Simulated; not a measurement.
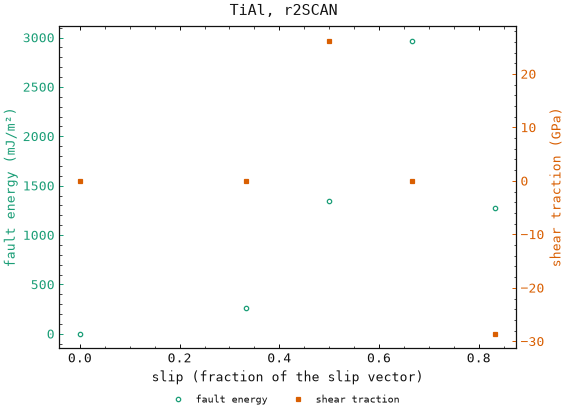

The plot gives the computed fault energy and shear traction against slip for TiAl, space group P-6m2 (No. 187).

The given structure:
```yaml
crystal:
  lattice:
    - [-2.86860, 0.00000, 0.00000]
    - [-1.43430, -2.48428, 0.00000]
    - [0.00000, 0.00000, 13.90160]
  atoms:
    - { symbol: Ti, position: [0.00000, 0.00000, 0.24998] }
    - { symbol: Ti, position: [0.00000, 0.00000, 0.58332] }
    - { symbol: Ti, position: [0.00000, 0.00000, 0.91665] }
    - { symbol: Al, position: [0.33333, 0.33333, 0.08332] }
    - { symbol: Al, position: [0.33333, 0.33333, 0.41665] }
    - { symbol: Al, position: [0.33333, 0.33333, 0.74998] }
```

Method: rigid slide of a crystal across a plane by tilting cell vector c, one fault a cell, unrelaxed, by plane-wave density functional theory with PAW datasets, free energies less that of the undisturbed cell; scalar-relativistic. Level: r2SCAN, no spin polarisation.

- wave cutoff: 500 eV
- k mesh: 23×23×5
- occupations: Gaussian
- smearing width: 0.15 eV
- k shift: (0, 0, 0) (mesh steps)
- start: relaxed
- height of the cut: 0 (fraction of cell vector c)
- slip vector: (1, 1) (multiples of cell vectors a and b)

The point at slip 0.1667 is left out of the plot. What does the calculation give there?

| slip (fraction of the slip vector) | fault energy (mJ/m²) | shear traction (GPa) |
| --- | --- | --- |
| 0.1667 | 351.0 | 1.77 |

Timing: 6 of the runs behind this (r2SCAN single point; inputs of 6 atoms) took 17 to 78 s of wall time each (median 66 s), on 2 threads of AMD EPYC 9R45 (Zen 5). Launch command: `dft run input.yaml --threads 2 --pin off --max-ram 5120MiB --backend cpu --events-out ev --progress --plain --runs-dir out`. The hosts were shared, so the times are rough. The program was a development build.
